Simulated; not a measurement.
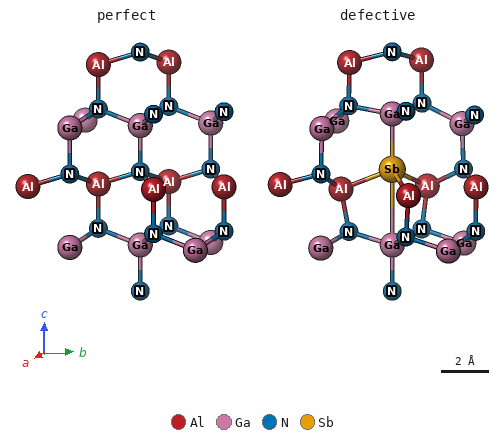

Left: perfect AlGaN$_{2}$. Right: the same region with one point defect, after relaxing the atoms in a supercell of 36 sites. The picture is a ball-and-stick view of the atoms within 5.4 Å of one point, in a slice 4.2 Å thick across the line of sight, seen slightly off an axis.

Theory: DFT PBE, scalar-relativistic, plane waves, PAW. (plane-wave cutoff 420 eV; k-point mesh 2 × 2 × 2; occupations gaussian; smearing width 0.01 eV; mesh shifted by (0.5, 0.5, 0.5); collinear spin) The cell is small and the k-mesh coarse, so the numbers are rough. A uniform background neutralises the charged cell. The axes drawn are those of the host's conventional cell.

### Which defect is it?

A nitrogen atom is replaced by antimony.

The charge state of the cell is +1.

### How does the lattice respond?

In the host the N atom has 3 Al at 1.92 Å, 1 Ga at 1.98 Å; the Sb atom ends with 1 Ga at 2.38 Å, 3 Al at 2.42 Å. Of the host's atoms, a gallium atom moves furthest from its site, by 0.50 Å. The Sb atom itself moves about 0.10 Å from where it was put, the exact value depending on how a shift of the host is counted.

Wall times with 36 atoms in the input, where recorded: PBE single point, 8.2 s on 4 threads of Arm Neoverse V1; PBE relaxation, 64 s on 4 threads of Arm Neoverse V2. Each time covers all that its run computed. The machines were shared with other jobs. The program was a development build.
